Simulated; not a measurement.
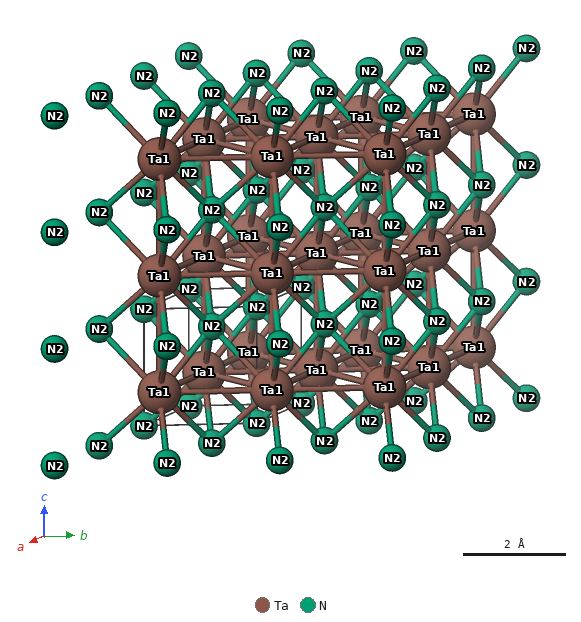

**Figure 1.** The input geometry of the first run (ball-and-stick view of the cell of the calculation, repeated 3 × 3 × 3, seen slightly off an axis; atoms are numbered from 1 in the order of the input). Near neighbours in the crystal (not all of them lie inside the picture): Ta has 6 N at 1.74 Å and 8 Ta at 2.23 to 2.34 Å; N has 6 Ta at 1.74 Å.

## Mending a single-point calculation on TaN

System: TaN (2 atoms in the cell).
Method of the first run: DFT, PBEsol, plane waves, PAW, no spin polarisation.

The structure derives from an entry of the Crystallography Open Database. Some settings of this run were made unusual or wrong on purpose. Text and figures count atoms from 1; the logs count them from 0 in places.

## The input, the first run
```yaml
crystal:
  lattice:
    - [2.23392763, 0.0, 0.0]
    - [-1.11696382, 1.93463808, 0.0]
    - [0.0, 0.0, 2.34079738]
  atoms:
    - { symbol: Ta, position: [0.3333333333, 0.6666666667, 0.5] }
    - { symbol: "N", position: [0.0, 0.0, 0.0] }
basis:
  ecutwfc: 420
kpoints:
  mp_grid: { grid: [24, 24, 18] }
hamiltonian:
  xc: pbesol
scf:
  occupations: { method: gaussian, width: 0.1 }
  max_iter: 75
output:
  forces: true
  eigenvalues: true
  stress: true
```

Launched with:
```bash
dft run input.yaml --threads 1 --pin off --max-ram 2560MiB --backend cpu --events-out ev --progress --plain --runs-dir out
```

Hardware: 1 thread of Intel Xeon (Sapphire Rapids), 32 GiB of memory available, shared host.

## Output, shortened to warnings, some set-up lines, iterations and results (the first run)
```
Basis set: ecut = 420 eV, 211 PW (Γ), exchange–correlation on 30×30×32 points (8 copies of the dense FFT grid, shifted against one another)
Symmetry: 12 space group operations
k-points: 610 of 10368 (time reversal used)
Initial density: superposition of atomic densities (neutral atoms: chi_scale 0, normalization atom), corrected by the library's trained network
[...]
SCF iter   1: F=—  HF=-10165.339921 eV  |F-HF|=—  |Δ(HF+E_count)|=         —  Δρ=1.39e-1  dr2=6.52e-1  ethr=1.77e-3  ⟨swp⟩=5.4  Hψ=45355  notcnv=0
SCF iter   2: F=—  HF=-10165.176803 eV  |F-HF|=—  |Δ(HF+E_count)|=   1.63e-1  Δρ=8.02e-2  dr2=2.44e-1  ethr=1.77e-3  ⟨swp⟩=2.0  Hψ=15161  notcnv=0  defer=43
SCF iter   3: F=—  HF=-10165.103626 eV  |F-HF|=—  |Δ(HF+E_count)|=   7.32e-2  Δρ=2.27e-2  dr2=4.26e-2  ethr=1.36e-3  ⟨swp⟩=3.3  Hψ=15558  notcnv=0  defer=43
SCF iter   4: F=—  HF=-10165.089487 eV  |F-HF|=—  |Δ(HF+E_count)|=   1.41e-2  Δρ=2.75e-3  dr2=4.01e-4  ethr=2.37e-4  ⟨swp⟩=2.3  Hψ=15664  notcnv=0  defer=43
SCF iter   5: F=—  HF=-10165.089423 eV  |F-HF|=—  |Δ(HF+E_count)|=   6.36e-5  Δρ=5.36e-4  dr2=7.60e-6  ethr=2.23e-6  ⟨swp⟩=2.1  Hψ=12013  notcnv=0  defer=43
SCF iter   6: F=—  HF=-10165.089440 eV  |F-HF|=—  |Δ(HF+E_count)|=   1.64e-5  Δρ=5.48e-5  dr2=7.11e-8  ethr=5.56e-10  ⟨swp⟩=6.1  Hψ=47014  notcnv=0
SCF iter   7: F=-10165.089440 eV  HF=-10165.089440 eV  |F-HF|=1.71e-10  |Δ(HF+E_count)|=   1.90e-8  Δρ=4.75e-6  dr2=3.36e-10  ethr=3.95e-10  ⟨swp⟩=2.7  Hψ=28763  notcnv=0
SCF 1 converged in 7 iterations: F = -10165.089440 eV  dr2 = 3.36e-10
SCF converged after 7 iterations
Free energy (F): -10165.089440 eV
Harris-Foulkes:  -10165.089440 eV  (|F-HF|=1.71e-10)
Internal energy: -10165.088006 eV  (E = F + TS)
E sigma→0 (E₀):  -10165.088723 eV
Entropy (-TS):   -0.001434 eV (-0.717 meV/atom)
Fermi energy:    45.070438 eV
--- Per-component energies (eV) ---
  E_band       = 333.168143
  E_kinetic    = 598.618185
  E_local      = -76.520944  (includes V_loc(G=0)·N_el)
  E_nonlocal   = 90.770311
  E_hartree    = 94.123757
  E_xc         = -300.786463
  E_vxc        = -310.783398  (∫ρ·V_xc dr)
  E_paw        = -8414.754748  (= ΣΔE_a)
  E_vpaw       = -157.163648  (= ΣTr[D̂ρ^β])
  E_aug_tail   = 0.000187  (compensation charges beyond the density's cutoff)
  E_ewald      = -2156.780035
  E_core_change = 0.241745  (= ΣΔE_core)
  E_smearing   = -0.001434  (= −TS)
  E_closure    = 0.000000  (closes the sum)
  Σ components = -10165.089440   (vs F -10165.089440, Δ=0.00e0)
--- Forces (eV/Å), atoms counted from 1 ---
  atom   1  Ta     0.00000000    -0.00000000    -0.00000000
  atom   2  N      0.00000000    -0.00000000    -0.00000000
  max |Σ_I F_I| component: 7.40e-16 eV/Å
--- Stress (GPa, compression-positive) ---
     1190.998262      -0.000000       0.000000
       -0.000000    1190.998262      -0.000000
        0.000000      -0.000000    1226.336600
  P = ⅓ Tr σ = 1202.7777 GPa (12027.777 kbar)
```

Question: What should be changed in this input?

Answer: This input holds a deliberate fault: a lattice far too small (`crystal.lattice`). The atoms are squeezed together and the pressure is enormous. The program still converged; that alone doesn't make its numbers results for the intended system.

A run of the same system that converges differs from this input as follows (lines with − go, lines with + come):
```diff
-    - [2.23392763, 0.0, 0.0]
-    - [-1.11696382, 1.93463808, 0.0]
-    - [0.0, 0.0, 2.34079738]
+    - [2.9239890447, 0.0, 0.0]
+    - [-1.4619945224, 2.5322487931, 0.0]
+    - [0.0, 0.0, 2.8707276427]
-  max_iter: 75
```

## Output, shortened to warnings, some set-up lines, iterations and results (the second run)
```
Basis set: ecut = 420 eV, 405 PW (Γ), exchange–correlation on 40×40×40 points (8 copies of the dense FFT grid, shifted against one another)
Symmetry: 12 space group operations
k-points: 610 of 10368 (time reversal used)
Initial density: superposition of atomic densities (neutral atoms: chi_scale 0, normalization atom), corrected by the library's trained network
[...]
SCF iter   1: F=—  HF=-10187.656750 eV  |F-HF|=—  |Δ(HF+E_count)|=         —  Δρ=1.75e-2  dr2=6.22e-2  ethr=1.77e-3  ⟨swp⟩=5.6  Hψ=39452  notcnv=0
SCF iter   2: F=—  HF=-10187.649915 eV  |F-HF|=—  |Δ(HF+E_count)|=   6.84e-3  Δρ=1.06e-2  dr2=2.66e-2  ethr=3.46e-4  ⟨swp⟩=1.0  Hψ=12810  notcnv=0
SCF iter   3: F=—  HF=-10187.644064 eV  |F-HF|=—  |Δ(HF+E_count)|=   5.85e-3  Δρ=1.11e-3  dr2=1.50e-4  ethr=1.48e-4  ⟨swp⟩=2.1  Hψ=11256  notcnv=0
SCF iter   4: F=—  HF=-10187.643995 eV  |F-HF|=—  |Δ(HF+E_count)|=   6.84e-5  Δρ=2.21e-4  dr2=6.74e-6  ethr=8.35e-7  ⟨swp⟩=2.0  Hψ=12834  notcnv=0
SCF iter   5: F=—  HF=-10187.644009 eV  |F-HF|=—  |Δ(HF+E_count)|=   1.39e-5  Δρ=1.83e-5  dr2=3.26e-8  ethr=3.75e-8  ⟨swp⟩=2.6  Hψ=11847  notcnv=0
SCF iter   6: F=-10187.644009 eV  HF=-10187.644009 eV  |F-HF|=1.44e-10  |Δ(HF+E_count)|=  3.35e-10  Δρ=3.14e-6  dr2=6.01e-10  ethr=1.81e-10  ⟨swp⟩=2.4  Hψ=29432  notcnv=0
SCF 1 converged in 6 iterations: F = -10187.644009 eV  dr2 = 6.01e-10
SCF converged after 6 iterations
Free energy (F): -10187.644009 eV
Harris-Foulkes:  -10187.644009 eV  (|F-HF|=1.44e-10)
Internal energy: -10187.643665 eV  (E = F + TS)
E sigma→0 (E₀):  -10187.643837 eV
Entropy (-TS):   -0.000344 eV (-0.172 meV/atom)
Fermi energy:    20.365830 eV
--- Per-component energies (eV) ---
  E_band       = -49.164695
  E_kinetic    = 499.967855
  E_local      = -595.478238  (includes V_loc(G=0)·N_el)
  E_nonlocal   = 62.701320
  E_hartree    = 200.442588
  E_xc         = -278.241960
  E_vxc        = -282.106855  (∫ρ·V_xc dr)
  E_paw        = -8395.498106  (= ΣΔE_a)
  E_vpaw       = -135.133879  (= ΣTr[D̂ρ^β])
  E_aug_tail   = 0.000177  (compensation charges beyond the density's cutoff)
  E_ewald      = -1681.779046
  E_core_change = 0.241745  (= ΣΔE_core)
  E_smearing   = -0.000344  (= −TS)
  E_closure    = 0.000000  (closes the sum)
  Σ components = -10187.644009   (vs F -10187.644009, Δ=0.00e0)
--- Forces (eV/Å), atoms counted from 1 ---
  atom   1  Ta     0.00000000    -0.00000000     0.00000000
  atom   2  N      0.00000000    -0.00000000     0.00000000
  max |Σ_I F_I| component: 5.92e-16 eV/Å
--- Stress (GPa, compression-positive) ---
       -0.003143       0.000000       0.000000
       -0.000000      -0.003143       0.000000
        0.000000       0.000000       0.009158
  P = ⅓ Tr σ = 0.0010 GPa (0.010 kbar)
```

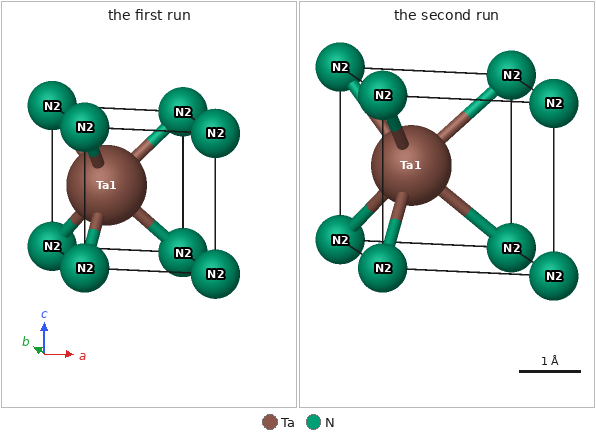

**Figure 2.** The two input geometries at one scale (ball-and-stick view of the cell of the calculation, seen slightly off an axis). The atoms keep their places relative to the cell (all moves are under 0.005 Å). The drawn cell changes as follows: a = b 2.234 → 2.924 Å (+30.9 %), c 2.341 → 2.871 Å (+22.6 %); the volume changes by +110.1 %. Among the contacts that change: Ta1–Ta1 2.234 → 2.924 Å, Ta1–N2 1.742 → 2.216 Å.

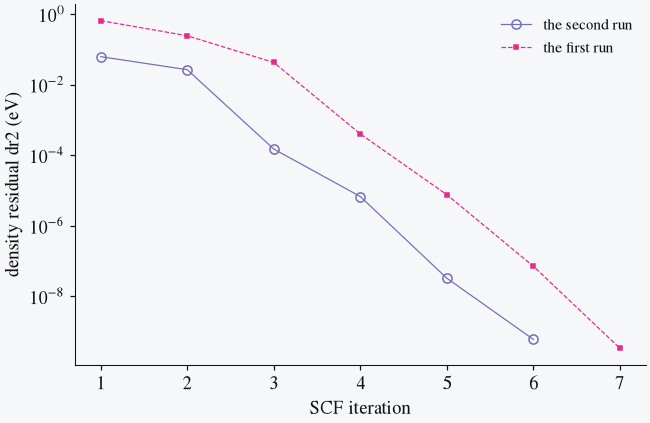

**Figure 3.** Convergence of the two runs: density residual dr2 against the SCF iteration. The second run takes 6 iterations in all, and the first run takes 7.

## The two runs side by side

| quantity | the first run | the second run |
| --- | --- | --- |
| outcome | converged | converged |
| free energy per atom (eV) | −5082.5447 | −5093.8220 |
| energy per atom, smearing taken to zero (eV) | −5082.5444 | −5093.8219 |
| gap on the mesh (eV) | 0.00 | 0.00 |
| pressure (GPa) | 1202.78 | 0.00 |
| volume per atom (Å³) | 5.06 | 10.63 |
| largest force (eV/Å) | 0.000 | 0.000 |
| SCF iterations | 7 | 6 |
| irreducible k-points | 610 | 610 |
| plane waves at Γ | 211 | 405 |
| wall time (shared host) | 7.3 s | 8.7 s |

With the same functional and potentials, the second run lies 11277.3 meV per atom lower. The pressure goes from 1202.78 to 0.00 GPa. The volume per atom goes from 5.06 to 10.63 Å³. The SCF takes 6 iterations against 7. The plane waves at Γ go from 211 to 405.

Notes on the second run: Spin–orbit coupling is left out, which matters for Ta.
